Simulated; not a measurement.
# Run report: Ga₂I₃, single-point calculation (part 2 of 2)

Ga₂I₃ (20 atoms in the cell); DFT PBE, scalar-relativistic, plane waves, PAW, no spin polarisation; cutoff 420 eV, 4×2×2 k-mesh, Gaussian smearing of 0.1 eV. The structure derives from a Materials Project entry. It belongs to a series of runs on one base structure; here: structure listed in a database for this formula (P2_1/c, No. 14).

Geometry of the input (Å; fractional positions):
```
7.7629  0.0000  0.0000
0.0000  8.5940  0.0000
-7.3876  0.0000  11.8494
Ga 0.1232  0.4047  0.5598
Ga 0.7283  0.1110  0.1947
Ga 0.2717  0.6110  0.3053
Ga 0.1232  0.0953  0.0598
Ga 0.8768  0.9047  0.9402
Ga 0.2717  0.8890  0.8053
Ga 0.7283  0.3890  0.6947
Ga 0.8768  0.5953  0.4402
I  0.4029  0.9799  0.2543
I  0.5971  0.4799  0.2457
I  0.6839  0.7048  0.5352
I  0.6839  0.7952  0.0352
I  0.4029  0.5201  0.7543
I  0.9519  0.3303  0.0947
I  0.5971  0.0201  0.7457
I  0.0481  0.8303  0.4053
I  0.9519  0.1697  0.5947
I  0.3161  0.2952  0.4648
I  0.3161  0.2048  0.9648
I  0.0481  0.6697  0.9053
```

Log, continued
```
  k-point 1: bands = ["-40.3618", "-40.3618", "-40.3618", "-40.3618", "-40.3322", "-40.3322", "-40.3322", "-40.3322", "-40.3161", "-40.3161", "-40.3161", "-40.3161", "-40.2499", "-40.2499", "-40.2499", "-40.2499", "-40.2261", "-40.2261", "-40.2261", "-40.2261", "-40.2255", "-40.2255", "-40.2254", "-40.2254", "-40.2234", "-40.2234", "-40.2234", "-40.2234", "-40.1833", "-40.1833", "-40.1833", "-40.1833", "-40.1789", "-40.1789", "-40.1788", "-40.1788", "-40.1441", "-40.1441", "-40.1440", "-40.1440",
      "-40.1174", "-40.1174", "-40.1174", "-40.1174", "-40.0879", "-40.0879", "-40.0879", "-40.0879", "-40.0850", "-40.0850", "-40.0850", "-40.0850", "-40.0083", "-40.0083", "-40.0081", "-40.0081", "-40.0070", "-40.0070", "-40.0070", "-40.0070", "-10.5457", "-10.5457", "-10.4415", "-10.4415", "-10.4377", "-10.4377", "-10.4053", "-10.4053", "-10.4004", "-10.4004", "-10.3357", "-10.3357", "-10.3334", "-10.3334", "-10.2023", "-10.2023", "-10.1976", "-10.1976", "-10.0992", "-10.0992",
      "-9.8744", "-9.8744", "-9.8693", "-9.8693", "-9.8667", "-9.8667", "-9.8649", "-9.8649", "-9.8628", "-9.8628", "-9.8590", "-9.8590", "-9.8580", "-9.8580", "-9.8580", "-9.8580", "-9.8531", "-9.8531", "-9.8526", "-9.8526", "-8.3145", "-8.3145", "-8.0062", "-8.0062", "-7.7187", "-7.7187", "-7.6781", "-7.6781", "-7.6242", "-7.6242", "-7.5886", "-7.5886", "-2.3948", "-2.3948", "-0.9686", "-0.9686", "-0.6670", "-0.6670", "-0.2232", "-0.2232",
      "0.9089", "0.9089", "0.9769", "0.9769", "1.3797", "1.3797", "1.5255", "1.5255", "1.7226", "1.7226", "1.9223", "1.9223", "2.0295", "2.0295", "2.2786", "2.2786", "2.5505", "2.5505", "2.7823", "2.7823", "2.8462", "2.8462", "2.8673", "2.8673", "2.9801", "2.9801", "3.0283", "3.0283", "3.3287", "3.3287", "3.5766", "3.5766", "3.8638", "3.8638", "6.3939", "6.3939", "6.9656", "6.9656", "7.2505", "7.2505",
      "7.4877", "7.4878", "7.7029", "7.7029", "7.8257", "7.8257", "8.1145", "8.1145", "8.2177", "8.2177", "8.4594", "8.4594", "8.7212", "8.7212", "9.5538", "9.5538", "9.9955", "9.9955", "10.3610"]
  k-point 2: bands = ["-40.3618", "-40.3618", "-40.3618", "-40.3618", "-40.3322", "-40.3322", "-40.3322", "-40.3322", "-40.3161", "-40.3161", "-40.3161", "-40.3161", "-40.2499", "-40.2499", "-40.2499", "-40.2499", "-40.2261", "-40.2261", "-40.2261", "-40.2261", "-40.2255", "-40.2255", "-40.2254", "-40.2254", "-40.2234", "-40.2234", "-40.2234", "-40.2234", "-40.1833", "-40.1833", "-40.1833", "-40.1833", "-40.1789", "-40.1789", "-40.1788", "-40.1788", "-40.1441", "-40.1441", "-40.1440", "-40.1440",
      "-40.1174", "-40.1174", "-40.1174", "-40.1174", "-40.0879", "-40.0879", "-40.0879", "-40.0879", "-40.0850", "-40.0850", "-40.0850", "-40.0850", "-40.0083", "-40.0083", "-40.0081", "-40.0081", "-40.0070", "-40.0070", "-40.0070", "-40.0070", "-10.5456", "-10.5456", "-10.4415", "-10.4415", "-10.4379", "-10.4379", "-10.4054", "-10.4054", "-10.4002", "-10.4002", "-10.3356", "-10.3356", "-10.3334", "-10.3334", "-10.2021", "-10.2021", "-10.1977", "-10.1977", "-10.0995", "-10.0995",
      "-9.8745", "-9.8745", "-9.8694", "-9.8694", "-9.8665", "-9.8665", "-9.8649", "-9.8649", "-9.8612", "-9.8612", "-9.8606", "-9.8606", "-9.8580", "-9.8580", "-9.8580", "-9.8580", "-9.8529", "-9.8529", "-9.8528", "-9.8528", "-8.2585", "-8.2585", "-8.0736", "-8.0736", "-7.7396", "-7.7396", "-7.6613", "-7.6613", "-7.6339", "-7.6339", "-7.5690", "-7.5690", "-2.3661", "-2.3661", "-0.9563", "-0.9563", "-0.6206", "-0.6206", "-0.3687", "-0.3687",
      "0.9132", "0.9132", "1.1878", "1.1878", "1.4000", "1.4000", "1.4840", "1.4840", "1.6924", "1.6924", "2.0434", "2.0434", "2.0989", "2.0989", "2.2632", "2.2632", "2.4941", "2.4941", "2.6716", "2.6716", "2.7208", "2.7208", "2.8108", "2.8108", "2.9088", "2.9088", "3.0914", "3.0914", "3.2914", "3.2914", "3.5745", "3.5745", "3.8397", "3.8397", "6.3096", "6.3096", "7.1224", "7.1224", "7.2705", "7.2705",
      "7.6107", "7.6107", "7.7030", "7.7030", "7.9310", "7.9310", "8.0831", "8.0831", "8.2823", "8.2823", "8.4849", "8.4849", "8.6862", "8.6862", "9.3699", "9.3699", "9.5246", "9.5246", "10.3137"]
  k-point 11: bands = ["-40.3618", "-40.3618", "-40.3618", "-40.3618", "-40.3322", "-40.3322", "-40.3322", "-40.3322", "-40.3161", "-40.3161", "-40.3161", "-40.3161", "-40.2499", "-40.2499", "-40.2499", "-40.2499", "-40.2261", "-40.2261", "-40.2261", "-40.2261", "-40.2255", "-40.2255", "-40.2254", "-40.2254", "-40.2234", "-40.2234", "-40.2234", "-40.2234", "-40.1833", "-40.1833", "-40.1833", "-40.1833", "-40.1789", "-40.1789", "-40.1788", "-40.1788", "-40.1441", "-40.1441", "-40.1440", "-40.1440",
      "-40.1174", "-40.1174", "-40.1174", "-40.1174", "-40.0879", "-40.0879", "-40.0879", "-40.0879", "-40.0850", "-40.0850", "-40.0850", "-40.0850", "-40.0083", "-40.0083", "-40.0081", "-40.0081", "-40.0070", "-40.0070", "-40.0070", "-40.0070", "-10.5455", "-10.5455", "-10.4417", "-10.4417", "-10.4383", "-10.4383", "-10.4053", "-10.4053", "-10.4005", "-10.4005", "-10.3357", "-10.3357", "-10.3335", "-10.3335", "-10.2022", "-10.2022", "-10.1976", "-10.1976", "-10.0993", "-10.0993",
      "-9.8744", "-9.8744", "-9.8691", "-9.8691", "-9.8665", "-9.8665", "-9.8650", "-9.8650", "-9.8613", "-9.8613", "-9.8602", "-9.8602", "-9.8580", "-9.8580", "-9.8579", "-9.8579", "-9.8530", "-9.8530", "-9.8529", "-9.8529", "-8.1461", "-8.1461", "-8.1088", "-8.1088", "-7.7645", "-7.7645", "-7.6971", "-7.6971", "-7.6661", "-7.6661", "-7.5787", "-7.5787", "-2.3247", "-2.3247", "-0.8836", "-0.8836", "-0.6833", "-0.6833", "-0.4063", "-0.4063",
      "1.0687", "1.0687", "1.2262", "1.2262", "1.3217", "1.3217", "1.6792", "1.6792", "1.8064", "1.8064", "2.0668", "2.0668", "2.1040", "2.1040", "2.1455", "2.1455", "2.2617", "2.2617", "2.5577", "2.5577", "2.8188", "2.8188", "2.8357", "2.8357", "2.9298", "2.9298", "3.0330", "3.0330", "3.2912", "3.2912", "3.4793", "3.4793", "3.8709", "3.8709", "6.3736", "6.3736", "7.0413", "7.0413", "7.3810", "7.3810",
      "7.3928", "7.3928", "7.4872", "7.4872", "7.8216", "7.8216", "7.9433", "7.9433", "8.3586", "8.3586", "8.3653", "8.3653", "8.7736", "8.7736", "9.2437", "9.2437", "9.4410", "9.4410", "10.1005"]
```

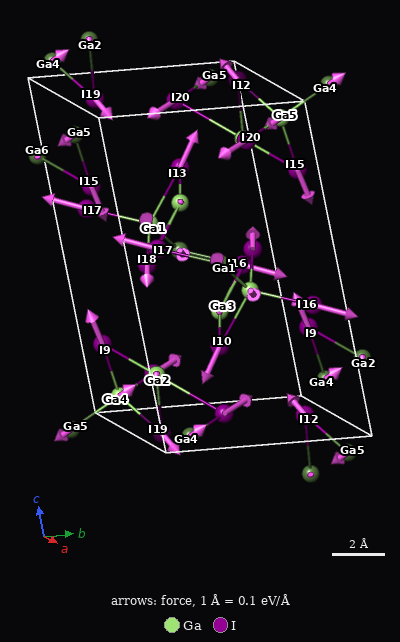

Figure 1. Forces on the atoms as pink arrows (ball-and-stick view of the cell of the calculation, seen slightly off an axis; neighbours outside the cell are drawn fainter; atoms are numbered from 1 in the order of the input). The largest act on I14, I16, I17, I20 (0.19 eV/Å); I9, I10, I13, I15 (0.17 eV/Å); I11, I12, I18, I19 (0.13 eV/Å); Ga1, Ga4, Ga5, Ga8 (0.09 eV/Å). The geometry is not a stationary point of this energy.

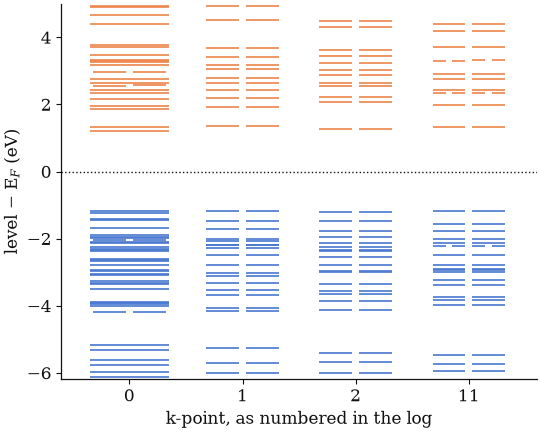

Figure 2. Kohn–Sham levels near the Fermi level (dotted) at the few k-points that the log prints; levels within 0.02 eV of each other stand side by side. Among these points the highest filled and lowest empty levels are 2.40 eV apart; the gap on the full mesh, 2.33 eV, has an edge at a point that isn't printed.

Key numbers

- outcome: converged
- space group (tolerance 0.01 Å): P2₁/c (14)
- electrons treated: 308
- free energy: −120427.9054 eV
- Fermi energy: 5.051 eV
- gap on the k-point mesh: 2.33 eV
- pressure: 0.83 GPa
- largest force (length of the vector): 0.185 eV/Å
- hardware: 4 threads of Intel Xeon (Granite Rapids), 192 GiB of memory available, shared host
- wall time: 15 s (CPU time 59 s)
- peak memory: 3.5 GiB
